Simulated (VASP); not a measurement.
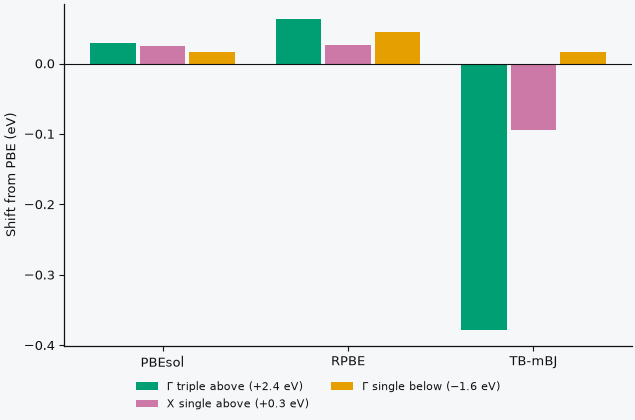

Levels near the Fermi level of fcc Cs, space group Fm-3m, 1 atom in the primitive cell (cubic a = 7.897 Å), a metal, by four methods on one cell, as shifts from PBE. Each level is counted from the Fermi level of its run and named by k point, degeneracy (spin aside) and side; the legend gives its PBE energy.

Question: Which method departs most from PBE, and how?

Answer: TB-mBJ: it moves Γ triple above by −0.38 eV, X single above by −0.10 eV and Γ single below by +0.02 eV. At these levels the other methods stay within 0.06 eV of PBE.

| method | Γ triple above (eV) | X single above (eV) | Γ single below (eV) |
| --- | --- | --- | --- |
| PBE | 2.43 | 0.34 | −1.59 |
| PBEsol | 2.46 | 0.36 | −1.57 |
| RPBE | 2.50 | 0.36 | −1.54 |
| TB-mBJ | 2.06 | 0.24 | −1.57 |

Settings. PBE: VASP PAW PBE potentials, release 64 (Cs_sv), 6×6×6 k mesh, 520 eV cutoff, Fermi-Dirac smearing of 0.05 eV (VASP 6.6.1). PBEsol: VASP PAW PBE potentials, release 64 (Cs_sv), 6×6×6 k mesh, 500 eV cutoff, Gaussian smearing of 0.05 eV (VASP 6.6.1). RPBE: VASP PAW PBE potentials, release 64 (Cs_sv), 6×6×6 k mesh, 520 eV cutoff, Gaussian smearing of 0.02 eV (VASP 6.6.1). TB-mBJ: VASP PAW PBE potentials, release 64 (Cs_sv), 6×6×6 k mesh in the self-consistent step, 520 eV cutoff, tetrahedron occupations (VASP 6.6.1). No run carries moments or holds spin-orbit coupling.

Spin-orbit coupling is left out, which matters for Cs. This isn't the form of Cs at room conditions, which is bcc. PBEsol, RPBE and TB-mBJ: the PAW data sets were made with another functional. TB-mBJ: this is a model potential built to give gaps, with no total energy. The meshes or smearings differ, which moves the Fermi levels by some hundredths of an eV or more.

Cost: 4 timed runs behind this took 16 to 64 s of wall time each, on one MPI rank of various AMD EPYC and Intel Xeon processors. Of these: RPBE single point, 16 s; PBE single point, 20 s; PBEsol single point, 24 s. Launch command: `mpirun -np 1 vasp_std > vasp.out`. This isn't a like-for-like benchmark. The hosts were shared with other jobs.
